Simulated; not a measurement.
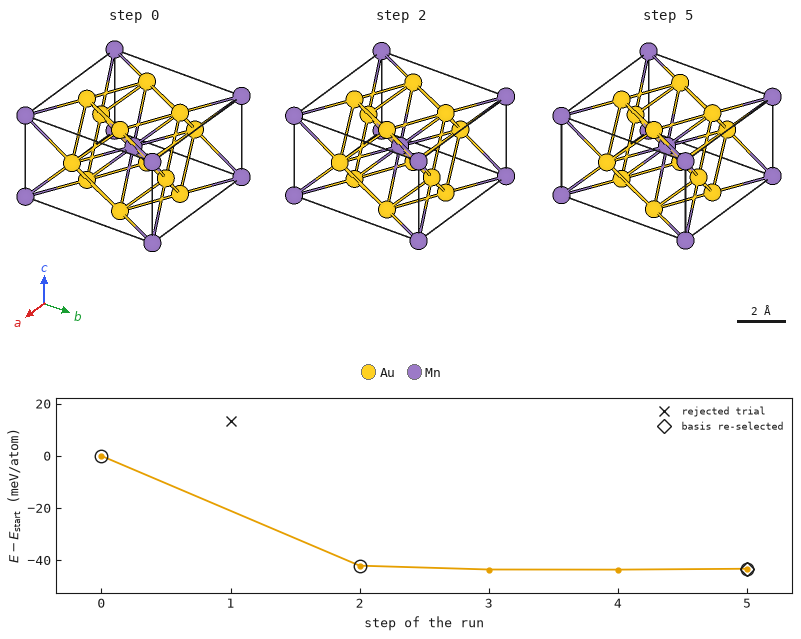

Frames of a relaxation of crystalline MnAu₄ (set up in I4/m), marked on the history of the run. The picture is a ball-and-stick view of the conventional cell (2 times the calculation's cell), seen from a free direction. Lengths and directions refer to the drawn axes.

The run lets cell and atoms move.

All numbers below come from an electronic-structure code, Kohn-Sham DFT of a periodic cell, LDA, built-in PAW.

Input file:
```yaml
crystal:
  lattice:
    - [-3.2652766479, 3.2652766479, 2.0010586799]
    - [3.2652766479, -3.2652766479, 2.0010586799]
    - [3.2652766479, 3.2652766479, -2.0010586799]
  atoms:
    - { symbol: Au, position: [0.601544965, 0.204611735, 0.8061567] }
    - { symbol: Au, position: [0.795388265, 0.601544965, 0.39693323] }
    - { symbol: Au, position: [0.204611735, 0.398455035, 0.60306677] }
    - { symbol: Au, position: [0.398455035, 0.795388265, 0.1938433] }
    - { symbol: Mn, position: [0.0, 0.0, 0.0], spin: 4.0 }
hamiltonian:
  xc: lda
  pseudopotentials: { kind: paw }
magnetization:
  spin_polarized: true
kpoints:
  mp_grid: { grid: [8, 8, 8] }
scf:
  occupations: { method: fermi_dirac, width: 0.05 }
output:
  forces: true
  stress: true
  write_density: true
  write_potential: true
  elf: true
  volumetric_format: npy
relax:
  f_tol: 0.01
  max_steps: 40
  cell: { stress_tol: 0.05 }
```

Command:
```bash
dft run input.yaml --threads 2 --pin off --max-ram 5632MiB --backend cpu --events-out ev --progress --plain --runs-dir out
```

> What happens along the run?

The energy falls by 43.3 meV per atom in 3 accepted moves (5 points after the start). The largest force component goes from 0.054 to 0.00094 eV/Å. Pressure: −10.70 GPa at the start and 0.01 GPa at the end. The line search rejected the trial step at point 1 of the run, counted from 0. At 1 point the geometry stayed and the basis and grid were re-selected for the new cell (energy shift of 0.3 meV per atom at most each time). No atom moves by more than 0.005 Å relative to the cell. Cell: a = b 6.531 → 6.377 Å (−2.4 %), c 4.002 → 3.903 Å (−2.5 %). Volume −7.0 %. Near-neighbour distances that change, for instance: Au–Au 2.885 → 2.812 Å, Au–Mn 2.857 → 2.786 Å, Au–Au 2.849 → 2.778 Å, Au–Mn 2.925 → 2.858 Å. The space group stays I4/m (No. 87). At step 1 the optimiser overshot: the energy rose above the start, and later steps came back. From step 0 to 2: volume −5.8 %, energy −42.1 meV per atom. From step 2 to 5: volume −1.3 %, energy −1.2 meV per atom.

```csv
step,"E − E(0), meV/atom","largest force component, eV/Å","pressure, GPa","volume, Å³/atom",note
0,0.00,0.0540,-10.70,17.068,
1,13.20,0.1781,17.02,14.718,rejected
2,-42.09,0.0242,-2.23,16.078,
3,-43.57,0.0033,0.44,15.836,
4,-43.61,0.0009,0.00,15.874,
5,-43.28,0.0009,0.01,15.874,"same geometry, new basis"
```

Limits of the set-up: only the magnetic order of this start and cell was tried (total moment 3.9 μB per cell).

Timing: the LDA cell relaxation behind this (5 atoms in its input) needed 40 s of wall time on 2 threads of AMD EPYC 9R45 (Zen 5), with a peak memory of 0.89 GiB. The host was shared with other jobs. The program was a development build.
